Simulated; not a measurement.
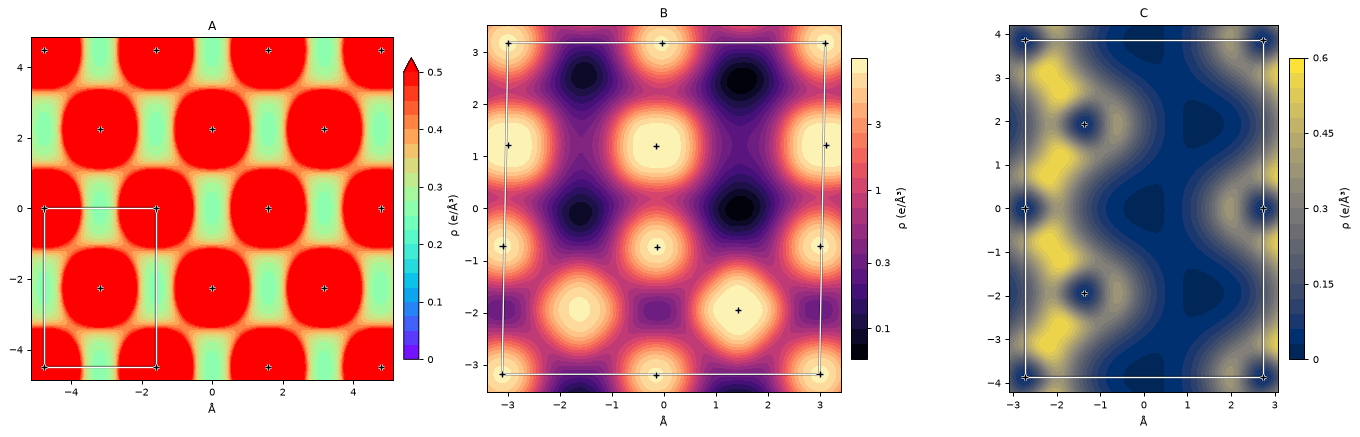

The valence electron density of 3 systems, each on a plane through atoms (crosses mark nuclei in the plane).

Level of theory: DFT PBE, scalar-relativistic, plane waves, PAW.

System 1: Ir₈O₁₃, the (010) plane of the conventional cell. Space group P1; a generated structure, not necessarily the stable one; not relaxed (largest force 0.4 eV/Å); computed without spin polarisation.

```cif
data_structure
_symmetry_space_group_name_H-M 'P 1'
_symmetry_Int_Tables_number 1
_cell_length_a 6.0971
_cell_length_b 6.2760
_cell_length_c 6.3682
_cell_angle_alpha 89.841
_cell_angle_beta 89.001
_cell_angle_gamma 89.064
_cell_volume 243.61
loop_
_atom_site_label
_atom_site_type_symbol
_atom_site_fract_x
_atom_site_fract_y
_atom_site_fract_z
_atom_site_occupancy
Ir1 Ir 0.01863 0.98002 0.99557 1
Ir2 Ir 0.46845 0.97604 0.04320 1
Ir3 Ir 0.01172 0.49603 0.49800 1
Ir4 Ir 0.47754 0.52645 0.49539 1
Ir5 Ir 0.29408 0.94834 0.46715 1
Ir6 Ir 0.75078 0.00059 0.50462 1
Ir7 Ir 0.24310 0.57924 0.00020 1
Ir8 Ir 0.74370 0.49266 0.99903 1
O1 O 0.01740 0.97592 0.30354 1
O2 O 0.00444 0.51394 0.80568 1
O3 O 0.48939 0.53021 0.80393 1
O4 O 0.74971 0.69600 0.49734 1
O5 O 0.24521 0.18451 0.00709 1
O6 O 0.73981 0.17809 0.01040 1
O7 O 0.02706 0.97187 0.68562 1
O8 O 0.50047 0.99435 0.68752 1
O9 O 0.99873 0.50909 0.19346 1
O10 O 0.48407 0.51556 0.19033 1
O11 O 0.25808 0.30671 0.49674 1
O12 O 0.74300 0.30915 0.49548 1
O13 O 0.74329 0.79986 0.01337 1
```

System 2: Si, the (101) plane of the conventional cell. Space group Fd-3m; a cell that goes back to a database of computed crystals (as listed there, or changed since), not necessarily the ambient phase.

```xyz
8
Lattice="5.4701 0.0000 0.0000 0.0000 5.4701 0.0000 0.0000 0.0000 5.4701" Properties=species:S:1:pos:R:3 pbc="T T T"
Si    1.3675    1.3675    1.3675
Si    4.1026    4.1026    1.3675
Si    4.1026    1.3675    4.1026
Si    1.3675    4.1026    4.1026
Si    0.0000    0.0000    0.0000
Si    2.7350    2.7350    0.0000
Si    2.7350    0.0000    2.7350
Si    0.0000    2.7350    2.7350
```

System 3: W, the (110) plane of the conventional cell. Space group Im-3m.

Which map belongs to which system?

Panel A is system 3, W: the plane holds W. W–W (2.76 Å): ρ is about 0.41 e/Å³ halfway. Panel B is system 1, Ir₈O₁₃: the plane holds Ir and O. Ir–O (1.94 Å): ρ is about 1 e/Å³ halfway. Panel C is system 2, Si: the plane holds Si. Si–Si (2.37 Å): the density is about 0.56 e/Å³ at the midpoint.

Wall-clock times: PBE cell relaxation (2 runs), 2.1 to 5 s each on 2 to 4 threads; PBE single point (21 atoms), 93 s on 4 threads. They ran on various AMD EPYC, Arm Neoverse and Intel Xeon processors. Launch command of the longest: `dft run input.yaml --threads 4 --pin off --max-ram 9216MiB --backend cpu --events-out ev --progress --plain --runs-dir out`. Each time covers all that its run computed. The hosts were shared, and the program was a development build.
